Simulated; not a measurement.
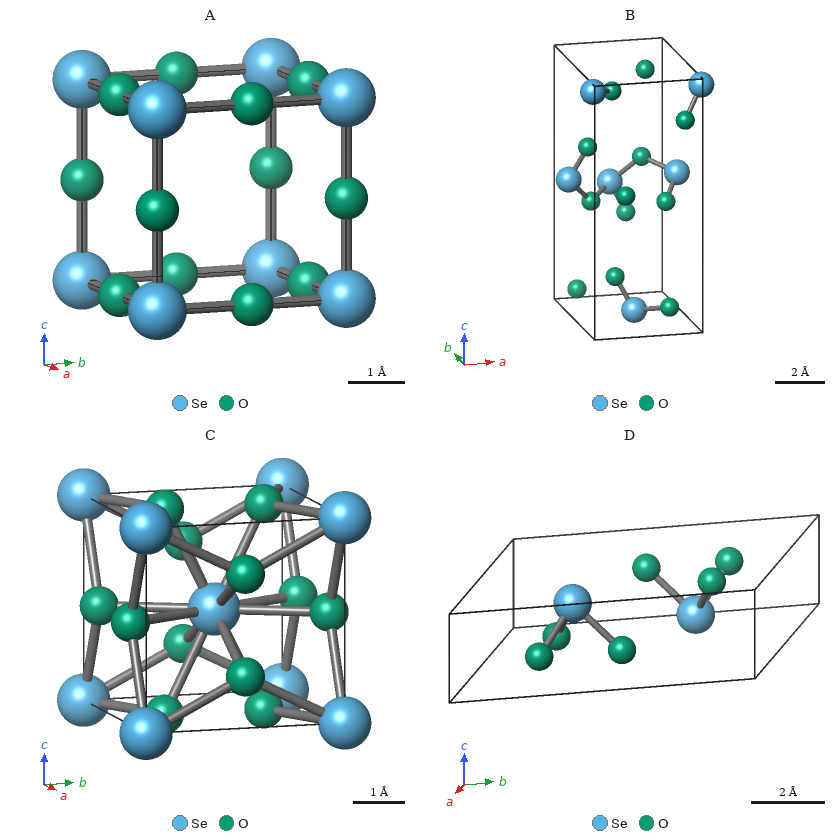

Four structures of SeO3, each relaxed to rest (conventional cells in solid outline, small ones repeated, each panel with its own scale). Method: DFT PBE, scalar-relativistic, plane waves, PAW, without spin polarisation.

Question: Give the type and space group of each panel.

Answer: A: ReO₃ type, Pm-3m; B: 16 atoms a cell on a primitive orthorhombic lattice, P2_12_12_1; C: Cr₃Si (A15) type, Pm-3n; D: 8 atoms a cell on a primitive hexagonal lattice, P6_3/mmc.

Question: Rank them by energy, lowest first.

Answer: B, then D (+463 meV/atom), A (+532 meV/atom) and C (+1198 meV/atom), energies at zero smearing.

Question: Collect the results in a table.

Answer:
| panel | structure | E − E(lowest) (meV/atom) | volume (Å³/atom) | gap (eV) |
| --- | --- | --- | --- | --- |
| B | P2_12_12_1 | 0 | 20.6 | 2.80 |
| D | P6_3/mmc | 463 | 21.7 | 0.79 |
| A | Pm-3m | 532 | 12.5 | metal |
| C | Pm-3n | 1198 | 9.0 | metal |

Some of these may be structure types tried for this composition rather than known phases, and the most stable form need not be among them. Gaps are taken on the k-mesh, the band path or extra points of each run.

Cost: 4 timed runs behind this (PBE cell relaxation; inputs of 4 to 16 atoms) took 20 s to 8.4 min of wall time each, on one thread of Intel Xeon 6975P-C (Granite Rapids). Launch command: `dft run input.yaml --threads 1 --pin off --max-ram 2560MiB --backend cpu --events-out ev --progress --plain --runs-dir out`. The hosts were shared, and the program was a development build.
